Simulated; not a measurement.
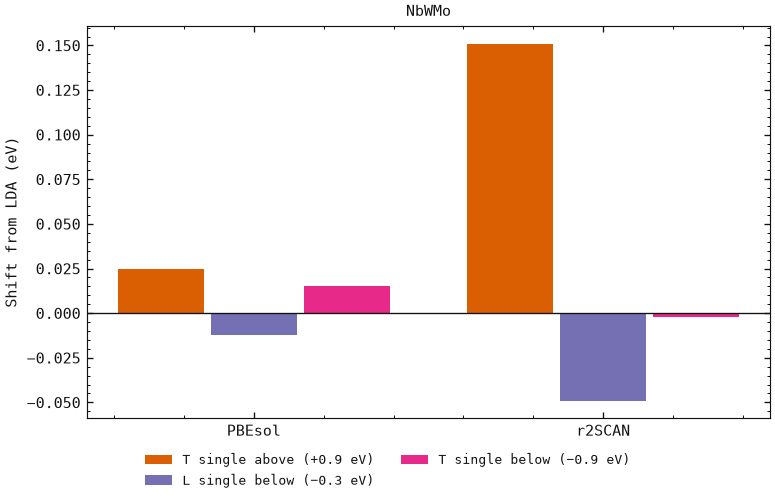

Levels near the Fermi level of NbWMo, space group Fmm2, 3 atoms in the primitive cell (a = 7.18 Å, b = 6.99 Å, c = 2.78 Å, α = 82.40°, β = 75.00°, γ = 22.60°), a metal, by three methods on one cell, as shifts from LDA. Each level is counted from the Fermi level of its run and named by k point, degeneracy (spin aside) and side; the legend gives its LDA energy. In reduced coordinates of the cell that was run, T is (1, 0.5, 0.5) and L is (0.5, 0.5, 0.5). The cell is at −12 GPa in LDA.

Q: Which method departs most from LDA, and how?

A: r2SCAN: it moves T single above by +0.15 eV, L single below by −0.05 eV and T single below by 0.00 eV. At these levels the other method stays within 0.03 eV of LDA.

| method | T single above (eV) | L single below (eV) | T single below (eV) |
| --- | --- | --- | --- |
| LDA | 0.85 | −0.34 | −0.92 |
| PBEsol | 0.88 | −0.35 | −0.91 |
| r2SCAN | 1.00 | −0.39 | −0.92 |

Settings. LDA: all-electron LAPW, 10×10×10 k mesh, Fermi-Dirac smearing of 0.05 eV. PBEsol: all-electron LAPW, 10×10×10 k mesh, Fermi-Dirac smearing of 0.05 eV. r2SCAN: all-electron LAPW, 10×10×10 k mesh, Fermi-Dirac smearing of 0.05 eV. No run carries moments or holds spin-orbit coupling.

Spin-orbit coupling is left out, which matters for W. The cell comes from a database of computed structures, and whether it is the stable form of this composition wasn't checked. The Fermi levels are those of this mesh and smearing.

Wall times with 3 atoms in the input: LDA band structure, 2.1 min; PBEsol band structure, 2.1 min; r2SCAN band structure, 2.2 min. They ran on 2 threads of Arm Neoverse V2. Launch command: `dft run input.yaml --threads 2 --pin off --max-ram 8192MiB --backend cpu --events-out ev --progress --plain --runs-dir out`. This isn't a like-for-like benchmark. The hosts were shared with other jobs. The program was a development build.
